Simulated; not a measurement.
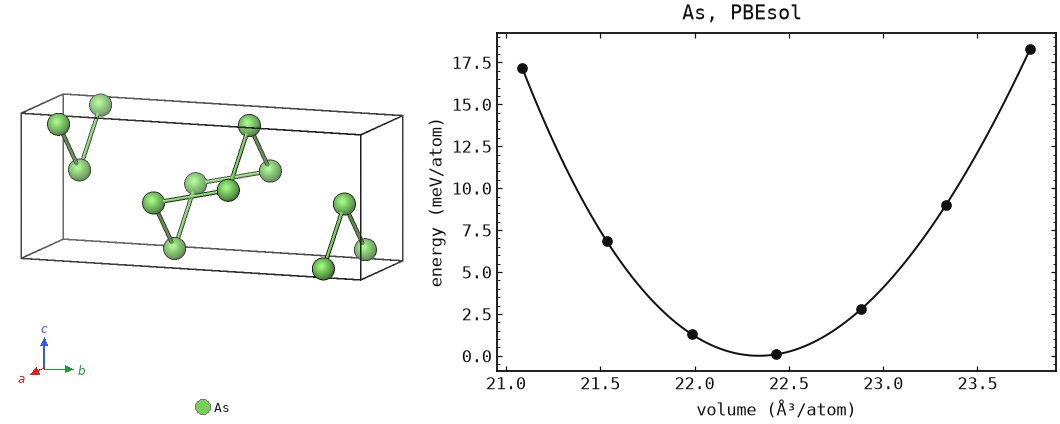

The picture above shows the energy against volume for As, space group Cmce (No. 64). The conventional cell is drawn beside the plot.

Structure:
```cif
data_structure
_symmetry_space_group_name_H-M 'P 1'
_symmetry_Int_Tables_number 1
_cell_length_a 5.7949
_cell_length_b 5.7949
_cell_length_c 4.4700
_cell_angle_alpha 90.000
_cell_angle_beta 90.000
_cell_angle_gamma 143.286
_cell_volume 89.74
loop_
_atom_site_label
_atom_site_type_symbol
_atom_site_fract_x
_atom_site_fract_y
_atom_site_fract_z
_atom_site_occupancy
As1 As 0.39000 0.61000 0.56000 1
As2 As 0.89000 0.11000 0.94000 1
As3 As 0.61000 0.39000 0.44000 1
As4 As 0.11000 0.89000 0.06000 1
```

Calculation: all-electron LAPW DFT, no spin polarisation; energies at scaled volumes of the given cell, shape and fractions fixed, counted from the fit's minimum, third-order Birch-Murnaghan fit. Level: PBEsol.

k mesh 8×8×6; occupations Fermi–Dirac; smearing width 0.05 eV; potentials all electron LAPW, scalar relativistic; program settings basis error eV/atom 0.001.

### Give the fitted equation-of-state parameters.

A third-order Birch–Murnaghan fit gives V0 = 22.34 Å³/atom, B0 = 70.6 GPa and B′ = 4.2.

Keep in mind: the atomic fractions, and in a volume scan the shape, are frozen while scaling, which makes layered, chain and framework solids too stiff.

The computed values:

```tsv
volume (Å³/atom)	energy (meV/atom)
21.09	17.14
21.54	6.82
21.99	1.29
22.43	0.08
22.88	2.77
23.33	8.97
23.78	18.30
```

Cost: a run of the PBEsol equation of state behind this (4 atoms in its input) needed 6.3 min (wall time) on 2 threads of Arm Neoverse V2. The host was shared, so the time is rough. The program was a development build.
